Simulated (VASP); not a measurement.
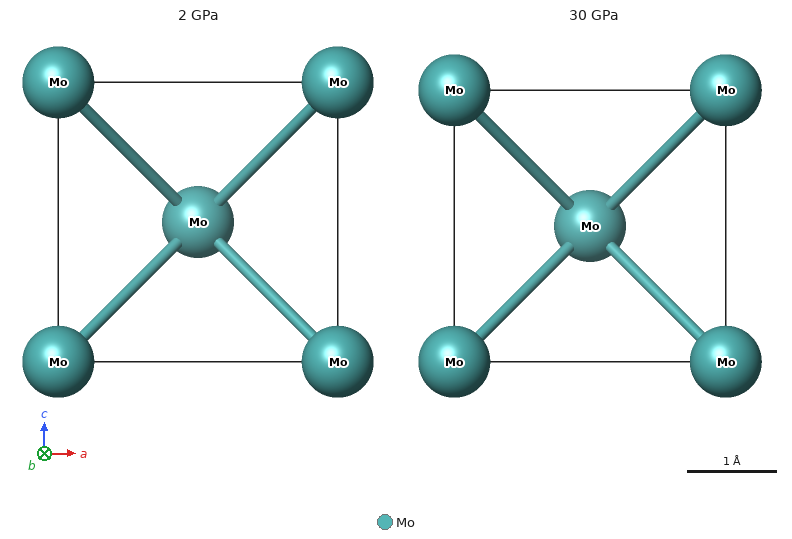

Crystalline Mo (set up in Im-3m), relaxed (cell and atoms) at several target pressures. The picture shows the first and the last member. The picture is a ball-and-stick view of the conventional cell (2 times the calculation's cell), seen along the b axis. Lengths and directions refer to the drawn axes.

Computed with VASP 6.6.1: PBE, VASP PAW PBE potentials, recommended. Settings: plane-wave cutoff 600 eV; k-point mesh 12 × 12 × 12; occupations fermi-dirac; smearing width 0.05 eV; no spin polarisation.

```tsv
pressure (GPa)	volume (Å³/atom)	a (Å)
2	15.687	3.154
5	15.516	3.142
10	?	?
20	14.793	3.093
30	14.392	3.065
```

Question: Estimate the missing row from the others, and compare with the calculation.

Answer: A parabola through three neighbouring rows (2, 5, 20) gives, with Lagrange weights, (−0.9259)(15.687) + (1.7778)(15.516) + (0.1481)(14.793) = 15.251 Å³/atom. The calculation gives 15.259 Å³/atom (a = 3.125 Å). The estimate is 0.008 Å³/atom too low. From the first member to the last: Mo–Mo 3.154 → 3.065 Å, Mo–Mo 2.731 → 2.654 Å.

The whole series:

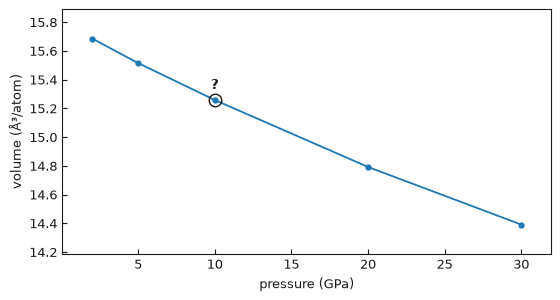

Time and hardware: 5 timed runs behind this (PBE cell relaxation) took 16 to 31 s of wall time each (median 24 s), on one MPI rank of Intel Xeon Platinum 8488C (Sapphire Rapids). Launch command: `mpirun -np 1 vasp_std > vasp.out`. The hosts were shared, so the times are rough.
